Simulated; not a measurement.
System: NbRh₃, space group Pm-3m (No. 221).

Starting cell:
```
Nb Rh
1.0
     3.85700    0.00000    0.00000
     0.00000    3.85700    0.00000
     0.00000    0.00000    3.85700
Nb Rh
1 3
Direct
  0.00000 0.00000 0.00000
  0.00000 0.50000 0.50000
  0.50000 0.00000 0.50000
  0.50000 0.50000 0.00000
```

Method: periodic Kohn-Sham DFT of a crystal at fixed atoms, scaled to the stated factor times the given cell; pressure positive in compression. Level: LDA.

```csv
setting,value
method,frozen-core PAW
relativity,scalar
k mesh,9×9×9
occupations,Fermi–Dirac
smearing width,0.05 eV
wave cutoff,420 eV
PAW set,soft_2
```

V(given) is 14.34 Å³/atom.

Describe the result: the pressure against V/V(given). The V/V(given) takes the values 0.94, 0.98, 1.00, 1.01, 1.04.

The pressure falls from 10.7 GPa at V/V(given) 0.94 to −17.3 GPa at 1.04, and changes sign near 0.97. The volume at zero pressure from a fit of the pressures is 13.9 Å³/atom. The bulk modulus from that fit is 301 GPa.

```csv
V/V(given),pressure (GPa)
0.94,10.7
0.98,-2.5
1.00,-8.1
1.01,-10.6
1.04,-17.3
```

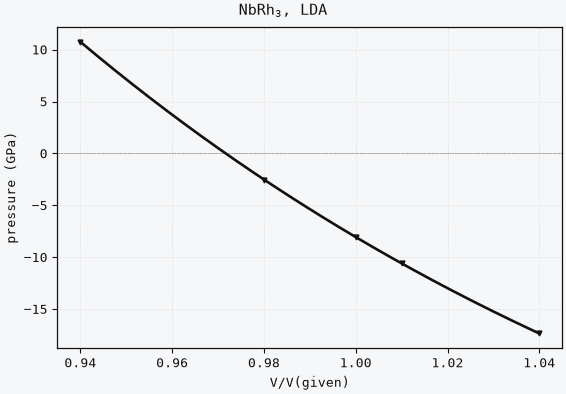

Limits of the calculation: PAW files made with PBE; field gradient without spin-orbit coupling on heavy atoms; no gap: field gradients move with the k mesh.

Time and hardware: 5 timed runs behind this (inputs of 4 atoms) needed 4.8 to 23 s of wall time each (median 4.8 s), on one thread of Arm Neoverse V2. Launch command: `dft run input.yaml --threads 1 --pin off --max-ram 4096MiB --backend cpu --events-out ev --progress --plain --runs-dir out`. The hosts were shared, and the program was a development build.
